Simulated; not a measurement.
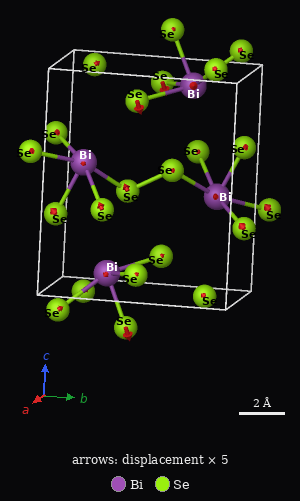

A relaxation of solid BiSe$_{2}$ (set up in P1) (coarse preliminary run). The starting structure is drawn; red arrows show the displacements (the part carried along by the change of the cell is left out), magnified 5 times.

The picture is a ball-and-stick view of the cell of the calculation, reduced to other axes, seen slightly off an axis. Lengths and directions refer to the drawn axes.

Theory: DFT PBE, scalar-relativistic, plane waves, PAW.

Input file:
```yaml
crystal:
  lattice:
    - [-0.0185243375, -4.2088774314, 0.0496765602]
    - [-8.3201534331, -2.1422006386, 0.0991057864]
    - [-0.8522701337, -1.9902245644, -10.0435414496]
  atoms:
    - { symbol: Bi, position: [0.6859012373, 0.1888035567, 0.4151643314] }
    - { symbol: Bi, position: [0.3108036644, 0.8051031676, 0.5891325429] }
    - { symbol: Bi, position: [0.4012328094, 0.3242551717, 0.9089399099] }
    - { symbol: Bi, position: [0.6293903306, 0.6776326923, 0.0928066851] }
    - { symbol: Se, position: [0.0323449327, 0.371948756, 0.5582747781] }
    - { symbol: Se, position: [0.954812955, 0.6246013929, 0.436229767] }
    - { symbol: Se, position: [0.9227209278, 0.1204459805, 0.0487697571] }
    - { symbol: Se, position: [0.0826877218, 0.8825960244, 0.9455594653] }
    - { symbol: Se, position: [0.6464338694, 0.0322543958, 0.658631475] }
    - { symbol: Se, position: [0.3534079786, 0.9659657663, 0.3350724946] }
    - { symbol: Se, position: [0.2103085859, 0.4387211775, 0.1544220599] }
    - { symbol: Se, position: [0.7699549872, 0.5676719183, 0.8569967337] }
basis:
  ecutwfc: 420
kpoints:
  mp_grid: { grid: [4, 4, 4] }
hamiltonian:
  xc: pbe
scf:
  occupations: { method: gaussian, width: 0.1 }
  lower_state_search: "off"
output:
  forces: true
  stress: true
  eigenvalues: true
relax:
  adjacent_minimum: "off"
  f_tol: 0.025
  max_steps: 60
  cell: { stress_tol: 0.25 }
```

Run as
```bash
dft run input.yaml --threads 4 --pin off --max-ram 8192MiB --backend cpu --events-out ev --progress --plain --runs-dir out
```

Question: Atoms of which element are displaced furthest, and by how much?

Answer: Selenium: up to 0.15 Å, against 0.08 Å for bismuth.

Question: Describe the change and its energy.

Answer: The atom that moves furthest relative to the cell is Se12 (0.15 Å roughly along [−3 0 −2]). By element the largest moves are Se 0.15 Å, Bi 0.08 Å. The volume changes by +1.7 %, with a 4.209 → 4.237 Å (+0.7 %), b 8.555 → 8.694 Å (+1.6 %), c 10.274 → 10.258 Å (−0.2 %), β 100.5° → 101.0°, γ 103.7° → 104.2°. Near-neighbour distances that change, for instance: Bi3–Se12 2.855 → 2.987 Å, Bi4–Se12 2.616 → 2.732 Å, Bi4–Se11 2.882 → 2.997 Å, Bi2–Se6 3.119 → 3.028 Å. Among the angles between lasting bonds that change: Bi3–Se12–Bi4 98.5° → 94.6°, Bi1–Se10–Bi2 90.1° → 93.7°, Se6–Bi2–Se10 74.9° → 78.4°. The space group stays P1 (No. 1). The energy falls by 0.223 eV per cell of the calculation in 3 accepted moves (4 points after the start). The largest force component goes from 1.1 to 0.0073 eV/Å. The pressure goes from 1.45 to 0.01 GPa. The SCF was repeated once at an unchanged geometry on a basis and grid sized afresh for the cell, which shifted the energy by 0.7 meV per cell of the calculation at most. Cost: 4.9 min on 4 threads of Intel(R) Xeon(R) Processor @ 2.70GHz (shared host), peak memory 1.8 GiB.
